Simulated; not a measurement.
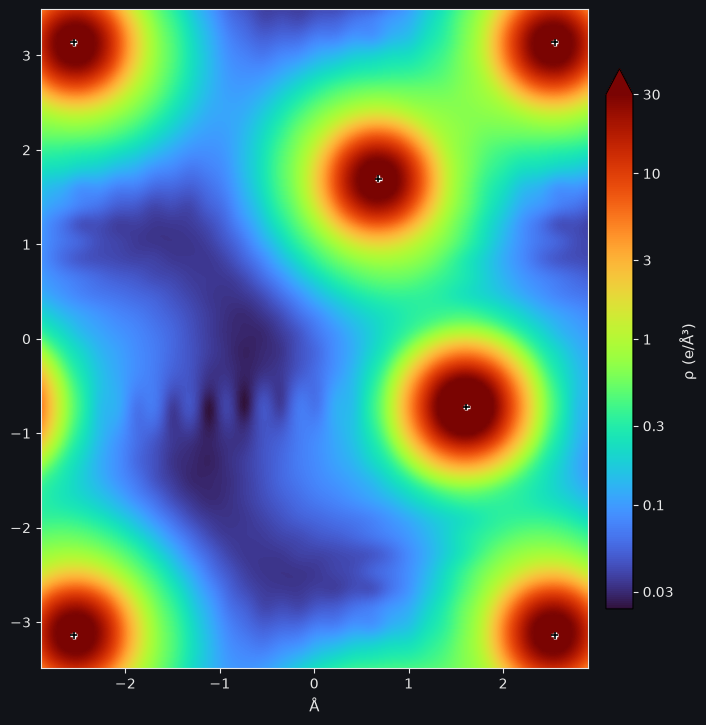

The valence pseudo-density on a plane through atoms (crosses mark nuclei in the plane).

Method: Kohn-Sham DFT of a periodic cell, PBE, built-in PAW.

Candidates:
A. Li, a = 3.14 Å, b = 3.14 Å, c = 23.06 Å, α = 90.00°, β = 90.00°, γ = 120.00°. Space group R-3m.
B. Cd2Hg, a = 4.07 Å, b = 4.07 Å, c = 8.69 Å, α = 90.00°, β = 90.00°, γ = 90.00°. Space group I4/mmm; a cell that goes back to a database of computed crystals (as listed there, or changed since), not necessarily the ambient phase.
C. CuSe2, a = 5.09 Å, b = 6.28 Å, c = 3.79 Å, α = 90.00°, β = 90.00°, γ = 90.00°. Space group Pnnm.

Which candidate gave the map?

Answer. Candidate C: CuSe2 on the (001) plane of the conventional cell, which holds Se and Cu. Se–Se (2.36 Å): the density is about 0.66 e/Å³ at the midpoint. Cu–Se (2.59 Å): the density is about 0.35 e/Å³ at the midpoint.

Time and hardware: 3 timed runs behind this (PBE single point; inputs of 3 to 6 atoms) took 2.5 to 16 s of wall time each, on 2 threads of Arm Neoverse V1. The hosts were shared, and the program was a development build.
